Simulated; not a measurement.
# Run report: Ti3Si, band-structure calculation

- system: Ti3Si (P6₃/mmc, 8 atoms in the cell)
- method: DFT PBEsol, scalar-relativistic, plane waves, PAW, no spin polarisation

The structure derives from a Materials Project entry. Figures and captions count atoms from 1; the log counts them from 0 in places.

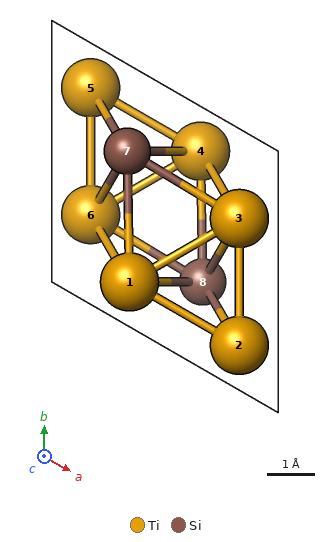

*The structure (ball-and-stick view of the cell of the calculation, along the c axis; atoms are numbered from 1 in the order of the input). An atom can appear more than once, as a periodic image.*

## Results in brief

```json
{"quantity": "outcome", "value": "converged"}
{"quantity": "space group (tolerance 0.01 Å)", "value": "P6₃/mmc (194)"}
{"quantity": "electrons treated", "value": "80"}
{"quantity": "free energy", "value": "−16090.5322 eV"}
{"quantity": "Fermi energy", "value": "14.112 eV"}
{"quantity": "gap on the k-point mesh", "value": "none (metallic)"}
{"quantity": "pressure", "value": "0.00 GPa"}
{"quantity": "largest force (length of the vector)", "value": "under 0.001 eV/Å"}
{"quantity": "hardware", "value": "2 threads of Arm Neoverse V2, 24 GiB of memory available, shared host"}
{"quantity": "wall time", "value": "53 s (CPU time 1.8 min)"}
{"quantity": "peak memory", "value": "0.74 GiB"}
```

## Input file
```yaml
crystal:
  lattice:
    - [5.5838061553, 0.0, 0.0]
    - [-2.7919030777, 4.8357179803, 0.0]
    - [0.0, 0.0, 4.4732147398]
  atoms:
    - { symbol: Ti, position: [0.3431759308, 0.1715879654, 0.75] }
    - { symbol: Ti, position: [0.8284120346, 0.1715879654, 0.75] }
    - { symbol: Ti, position: [0.8284120346, 0.6568240692, 0.75] }
    - { symbol: Ti, position: [0.6568240692, 0.8284120346, 0.25] }
    - { symbol: Ti, position: [0.1715879654, 0.8284120346, 0.25] }
    - { symbol: Ti, position: [0.1715879654, 0.3431759308, 0.25] }
    - { symbol: Si, position: [0.3333333333, 0.6666666667, 0.75] }
    - { symbol: Si, position: [0.6666666667, 0.3333333333, 0.25] }
basis:
  ecutwfc: 420
kpoints:
  mp_grid: { grid: [6, 6, 8] }
  band_path:
    path:
      - [[0.0, 0.0, 0.0], [0.5, 0.0, 0.0], [0.33333333, 0.33333333, 0.0], [0.0, 0.0, 0.0], [0.0, 0.0, 0.5], [0.5, 0.0, 0.5], [0.33333333, 0.33333333, 0.5], [0.0, 0.0, 0.5]]
      - [[0.5, 0.0, 0.5], [0.5, 0.0, 0.0]]
      - [[0.33333333, 0.33333333, 0.5], [0.33333333, 0.33333333, 0.0]]
    npoints: 14
hamiltonian:
  xc: pbesol
scf:
  occupations: { method: gaussian, width: 0.1 }
  n_extra_bands: 20
output:
  forces: true
  stress: true
  eigenvalues: true
  populations: true
  dos: { projected: true, de: 0.02, nscf_kmesh: { grid: [9, 9, 12] } }
  bader: true
  write_density: true
  write_potential: true
  elf: true
  volumetric_format: npy
```

Launched with:
```bash
dft run input.yaml --threads 2 --pin off --max-ram 5120MiB --backend cpu --events-out ev --progress --plain --runs-dir out
```

## What the program printed
```
scf.n_extra_bands = 20 over 40 filled bands (N_el = 80.0): the run solves 60 bands
Engine: dft, aarch64-unknown-linux-gnu
Pseudopotentials: kind: paw
Pseudopotential: Ti, paw, valence charge 12, recommended cutoff 420 eV (normal), Ti.paw
Pseudopotential: Si, paw, valence charge 4, recommended cutoff 420 eV (normal), Si.paw
Functional definition: PBEsol
  exchange = pbesol_x
  correlation = pbesol_c
Crystal: 8 atoms, lattice volume = 120.784 Å³
Basis set: ecut = 420 eV, 2355 PW (Γ), exchange–correlation on 80×80×60 points (8 copies of the dense FFT grid, shifted against one another)
Bands: 60, of which v1, the nominal top of the filled ones, is band 40 counted from 1 (39 counted from 0)
Symmetry: 24 space group operations
Space group: P63/mmc (ITA 194), of the structure as read, at distance tolerance 4.9e-5 Å
k-points: 35 of 288
Non-local potential: Ti, projectors of the file, l = 0: 3, l = 1: 2, l = 2: 3, l = 3: 1
Non-local potential: Si, projectors of the file, l = 0: 2, l = 1: 2, l = 2: 2
PAW form: soft (Blöchl's): semilocal exchange-correlation on the pseudo side does not see the compensation charge
PAW frozen core: Ti, regenerated for the run's functional, and the local potential with it (the file was generated under x = pbe(κ = 0.804, μ = 0.2195149727645171), c = pbe(β = 0.06672455060314922))
PAW frozen core: Si, regenerated for the run's functional, and the local potential with it (the file was generated under x = pbe(κ = 0.804, μ = 0.2195149727645171), c = pbe(β = 0.06672455060314922))
PAW one-centre angular grid: Ti, 590 points (default); XC on 64 Gauss nodes
PAW one-centre angular grid: Si, 110 points (default); XC on 64 Gauss nodes
Initial density: superposition of atomic densities (neutral atoms: chi_scale 0, normalization atom), corrected by the library's trained network
Initial wavefunctions: pseudopotential atomic-orbital guess
Functional: x = pbesol(κ = 0.804, μ = 0.12345679012345678), c = pbesol(β = 0.046)
SCF iter   1: F=—  HF=-16090.556127 eV  |F-HF|=—  |Δ(HF+E_count)|=         —  Δρ=8.25e-3  dr2=6.87e-2  ethr=1.77e-3  ⟨swp⟩=5.7  Hψ=8406  notcnv=0  defer=1
preconditioner: auto → Kerker (q_TF=auto, 2.547 Å⁻¹)  [metal: Δε(μ)=0.014 eV  Ē_g=5.009 eV  σ=0.100 eV  W_gap=0.08  n_scr=26 (ndim 8)  ℏωp=19.1 eV  f_vac=0.000  D(μ)=6.88/eV (n_scr^D=70)]
SCF iter   2: F=—  HF=-16090.537043 eV  |F-HF|=—  |Δ(HF+E_count)|=   1.91e-2  Δρ=3.73e-3  dr2=1.51e-2  ethr=8.59e-5  ⟨swp⟩=2.0  Hψ=2978  notcnv=0  defer=383
SCF iter   3: F=—  HF=-16090.532588 eV  |F-HF|=—  |Δ(HF+E_count)|=   4.45e-3  Δρ=8.06e-4  dr2=1.08e-3  ethr=1.89e-5  ⟨swp⟩=2.0  Hψ=2149  notcnv=0  defer=383
SCF iter   4: F=—  HF=-16090.532308 eV  |F-HF|=—  |Δ(HF+E_count)|=   2.80e-4  Δρ=1.31e-4  dr2=4.14e-5  ethr=1.35e-6  ⟨swp⟩=2.0  Hψ=2281  notcnv=0  defer=383
SCF iter   5: F=—  HF=-16090.532170 eV  |F-HF|=—  |Δ(HF+E_count)|=   1.38e-4  Δρ=2.65e-5  dr2=8.56e-7  ethr=5.17e-8  ⟨swp⟩=2.0  Hψ=2286  notcnv=0  defer=383
SCF iter   6: F=-16090.532170 eV  HF=-16090.532170 eV  |F-HF|=5.81e-8  |Δ(HF+E_count)|=   1.25e-7  Δρ=7.63e-6  dr2=8.59e-8  ethr=1.25e-10  ⟨swp⟩=11.4  Hψ=12869  notcnv=0
SCF 1 converged in 6 iterations: F = -16090.532170 eV  dr2 = 8.59e-8
  greatest PAW one-centre occupation: 0.999 electrons in one spin orbital (limit 2), on the Ti atom at site 4 (counted from 0), in its partial waves of l = 0
NSCF: frozen V_eff on 129 k-points
NSCF: frozen V_eff on 84 k-points
SCF converged after 6 iterations
Free energy (F): -16090.532170 eV
Harris-Foulkes:  -16090.532170 eV  (|F-HF|=5.81e-8)
Internal energy: -16090.497154 eV  (E = F + TS)
E sigma→0 (E₀):  -16090.514662 eV
Entropy (-TS):   -0.035016 eV (-4.377 meV/atom)
Fermi energy:    14.111862 eV
--- Per-component energies (eV) ---
  E_band       = -814.677950
  E_kinetic    = 1731.740945
  E_local      = -5120.530061  (includes V_loc(G=0)·N_el)
  E_nonlocal   = 108.574462
  E_hartree    = 2165.190725
  E_xc         = -697.040353
  E_vxc        = -832.717523  (∫ρ·V_xc dr)
  E_paw        = -7135.493840  (= ΣΔE_a)
  E_vpaw       = -1032.129812  (= ΣTr[D̂ρ^β])
  E_aug_tail   = 0.000692  (compensation charges beyond the density's cutoff)
  E_ewald      = -7143.839151
  E_core_change = 0.899427  (= ΣΔE_core)
  E_smearing   = -0.035016  (= −TS)
  E_closure    = -0.000000  (closes the sum)
  Σ components = -16090.532170   (vs F -16090.532170, Δ=0.00e0)
--- Forces (eV/Å), atoms counted from 1 ---
  atom   1  Ti    -0.00026130    -0.00015086    -0.00000000
  atom   2  Ti     0.00026130    -0.00015086    -0.00000000
  atom   3  Ti    -0.00000000     0.00030172    -0.00000000
  atom   4  Ti     0.00026130     0.00015086     0.00000000
  atom   5  Ti    -0.00026130     0.00015086     0.00000000
  atom   6  Ti     0.00000000    -0.00030172     0.00000000
  atom   7  Si     0.00000000    -0.00000000     0.00000000
  atom   8  Si    -0.00000000     0.00000000    -0.00000000
  max |Σ_I F_I| component: 8.13e-18 eV/Å
--- Stress (GPa, compression-positive) ---
        0.002890      -0.000000       0.000000
       -0.000000       0.002890       0.000000
        0.000000       0.000000      -0.011860
  P = ⅓ Tr σ = -0.0020 GPa (-0.020 kbar)
--- Band table (eV; the first three rows and the last of 35) ---
  k-point 0: bands = ["-42.2989", "-42.1582", "-42.1553", "-42.1553", "-42.0883", "-42.0883", "-18.9950", "-18.9919", "-18.8406", "-18.8406", "-18.8179", "-18.7566", "-18.7566", "-18.7201", "-18.7201", "-18.5703", "-18.4117", "-18.4117", "-18.3328", "-18.3292", "-18.2061", "-18.2061", "-18.1977", "-18.1977", "4.3506", "6.3663", "10.5087", "10.8292", "10.8292", "11.1478", "11.1478", "11.3353", "11.9117", "12.2688", "12.3384", "12.3384", "12.7024", "12.7024", "13.4475", "13.8772", "14.6067", "14.6067", "14.6231", "14.6933", "14.6933", "15.9070", "15.9070", "16.0394", "16.2627", "16.2627", "16.7720", "16.7720", "16.8224", "16.8224", "16.8687", "17.9204", "17.9204", "18.0379", "18.1655", "18.3198"]
  k-point 1: bands = ["-42.2935", "-42.1636", "-42.1527", "-42.1527", "-42.0909", "-42.0909", "-18.9926", "-18.9858", "-18.8798", "-18.8798", "-18.8066", "-18.7801", "-18.7801", "-18.6650", "-18.6650", "-18.5613", "-18.4024", "-18.4024", "-18.3547", "-18.3385", "-18.2062", "-18.2062", "-18.1987", "-18.1987", "4.4551", "6.3230", "10.5864", "10.8589", "10.8589", "10.9496", "11.2674", "11.2674", "11.7369", "12.4066", "12.4066", "12.5610", "12.5610", "12.6119", "13.4878", "13.9703", "14.5478", "14.5478", "14.7199", "14.7334", "14.7334", "15.9038", "15.9500", "15.9500", "16.1551", "16.1551", "16.6882", "16.6882", "16.7560", "16.7560", "16.7830", "17.8653", "18.0418", "18.0418", "18.1495", "18.3130"]
  k-point 2: bands = ["-42.2784", "-42.1790", "-42.1455", "-42.1455", "-42.0981", "-42.0981", "-18.9861", "-18.9743", "-18.9265", "-18.9265", "-18.8343", "-18.8343", "-18.7684", "-18.5732", "-18.5732", "-18.5356", "-18.4162", "-18.3884", "-18.3884", "-18.3651", "-18.2070", "-18.2070", "-18.2015", "-18.2015", "4.7482", "6.1934", "10.3936", "10.5213", "10.9556", "10.9556", "11.6013", "11.6013", "11.6898", "12.2317", "12.2317", "12.5896", "12.5896", "13.0556", "13.5634", "14.0955", "14.3930", "14.3930", "14.7063", "14.7063", "15.0043", "15.6110", "15.9360", "15.9360", "15.9402", "15.9402", "16.5162", "16.5162", "16.5354", "16.7522", "16.7522", "17.3662", "18.1542", "18.1542", "18.1630", "18.2041"]
  k-point 34: bands = ["-42.1931", "-42.1931", "-42.1580", "-42.1580", "-42.1218", "-42.1218", "-18.9153", "-18.9153", "-18.8296", "-18.8296", "-18.7486", "-18.7486", "-18.6264", "-18.6264", "-18.6201", "-18.6201", "-18.4822", "-18.4822", "-18.3634", "-18.3634", "-18.3496", "-18.3496", "-18.2409", "-18.2409", "6.1768", "6.1768", "9.2999", "9.2999", "10.3565", "10.3565", "11.7952", "11.7952", "12.1271", "12.1271", "13.4238", "13.4238", "13.4891", "13.4891", "13.6746", "13.6746", "14.4640", "14.4640", "14.7892", "14.7892", "14.8957", "14.8957", "15.4022", "15.4022", "15.7345", "15.7345", "16.4992", "16.4992", "16.6600", "16.6600", "17.1039", "17.1039", "17.1353", "17.1353", "17.7263", "17.7263"]
--- Löwdin populations: 8 sites ---
  site symbol       q [e]
     0     Ti     11.6894
     1     Ti     11.6894
     2     Ti     11.6894
     3     Ti     11.6894
     4     Ti     11.6894
     5     Ti     11.6894
     6     Si      4.5790
     7     Si      4.5790
  spilling = 0.008822 (of n_electrons = 80.000000)
--- Bader charges: 8 sites ---
  site symbol  charge [e]  shift [e]
     0     Ti      0.5779     0.0022
     1     Ti      0.5779     0.0022
     2     Ti      0.5779     0.0022
     3     Ti      0.5779     0.0022
     4     Ti      0.5779     0.0022
     5     Ti      0.5779     0.0022
     6     Si     -1.7336     0.0065
     7     Si     -1.7336     0.0065
  estimated error of the sums over rays = 5.4e-4 e
```

## File bader_charges.tsv
```
# site	symbol	x_ang	y_ang	z_ang	partial_charge_e	electrons	volume_ang3	relative_density_drop	shared_charge_e	partial_wave_shift_e
# quadrature_error_electrons = 5.4e-4
0	Ti	1.4372	0.8298	3.3549	0.57787	21.42213	13.01	-	0.57787	0.00217
1	Ti	4.1466	0.8298	3.3549	0.57789	21.42211	13.01	-	0.57789	0.00217
2	Ti	2.7919	3.1762	3.3549	0.57787	21.42213	13.01	-	0.57787	0.00217
3	Ti	1.3547	4.0060	1.1183	0.57786	21.42214	13.01	-	0.57786	0.00217
4	Ti	-1.3547	4.0060	1.1183	0.57789	21.42211	13.01	-	0.57789	0.00217
5	Ti	0.0000	1.6595	1.1183	0.57787	21.42213	13.01	-	0.57787	0.00217
6	Si	0.0000	3.2238	3.3549	-1.73363	15.73363	21.37	-	-1.73363	0.00651
7	Si	2.7919	1.6119	1.1183	-1.73362	15.73362	21.37	-	-1.73362	0.00651
```

## File populations.tsv
```
# site	symbol	l	j	q
# orbitals = lowdin
# n_electrons = 80.000000
# spilling = 0.008822
0	Ti	0_3S	-	1.903418
0	Ti	0_4S	-	0.722474
0	Ti	1_3P	-	5.984672
0	Ti	2_3D	-	3.078797
1	Ti	0_3S	-	1.903418
1	Ti	0_4S	-	0.722474
1	Ti	1_3P	-	5.984672
1	Ti	2_3D	-	3.078797
2	Ti	0_3S	-	1.903418
2	Ti	0_4S	-	0.722474
2	Ti	1_3P	-	5.984672
2	Ti	2_3D	-	3.078797
3	Ti	0_3S	-	1.903418
3	Ti	0_4S	-	0.722474
3	Ti	1_3P	-	5.984672
3	Ti	2_3D	-	3.078797
4	Ti	0_3S	-	1.903418
4	Ti	0_4S	-	0.722474
4	Ti	1_3P	-	5.984672
4	Ti	2_3D	-	3.078797
5	Ti	0_3S	-	1.903418
5	Ti	0_4S	-	0.722474
5	Ti	1_3P	-	5.984672
5	Ti	2_3D	-	3.078797
6	Si	0_3S	-	1.303129
6	Si	1_3P	-	3.275910
7	Si	0_3S	-	1.303129
7	Si	1_3P	-	3.275910
```

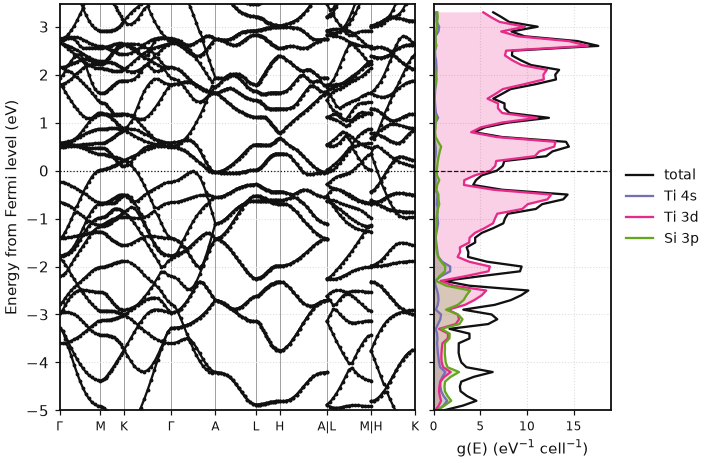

*Band structure along Γ–M–K–Γ–A–L–H–A|L–M|H–K and density of states (projected on Löwdin-orthogonalised atomic shells), with energies from the Fermi level.*

Bands cross the Fermi level: a metal at this level of theory.

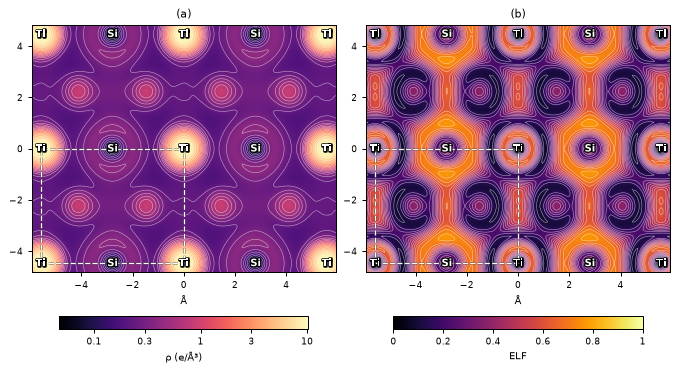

*(a) valence electron density; (b) electron localisation function on the (100) plane of the conventional cell.*

Ti–Si (2.79 Å): the density is about 0.24 e/Å³ at the midpoint; the ELF is about 0.40 at the midpoint. Away from the nuclei the density in this plane falls to 0.18 e/Å³ at its lowest. The strong features right at Ti lie inside the PAW spheres (semicore, d or f shells) and say nothing about bonding. The plotted fields are those of the smooth pseudo-waves, so they aren't physical inside the PAW spheres.

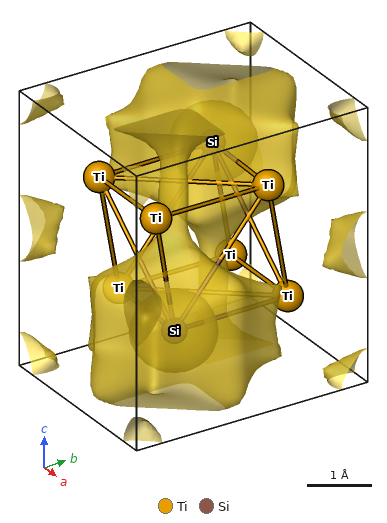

*Isosurface of the electron localisation function at 0.55 (yellow), seen slightly off an axis. Core shells and regions of very low density are left out. Sticks mark near contacts. The outline is the cell set on symmetry axes.*

Along the contacts the grid gives the following. Ti–Ti (2.71 Å): the ELF is about 0.25 at the midpoint; no localised pair between them. Ti–Si (2.73 Å): the ELF is about 0.35 at the midpoint.

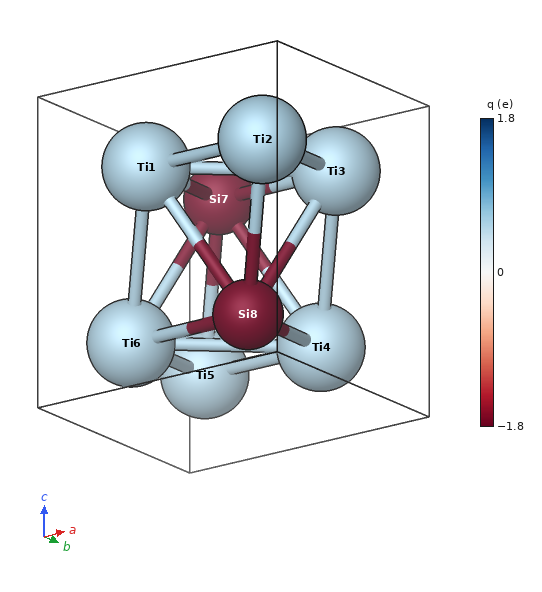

*Bader charges, as the colour of each atom (ball-and-stick view of the cell of the calculation, seen at an oblique angle; atoms are numbered from 1 in the order of the input).*

By element: Ti +0.58 and Si −1.73 e.
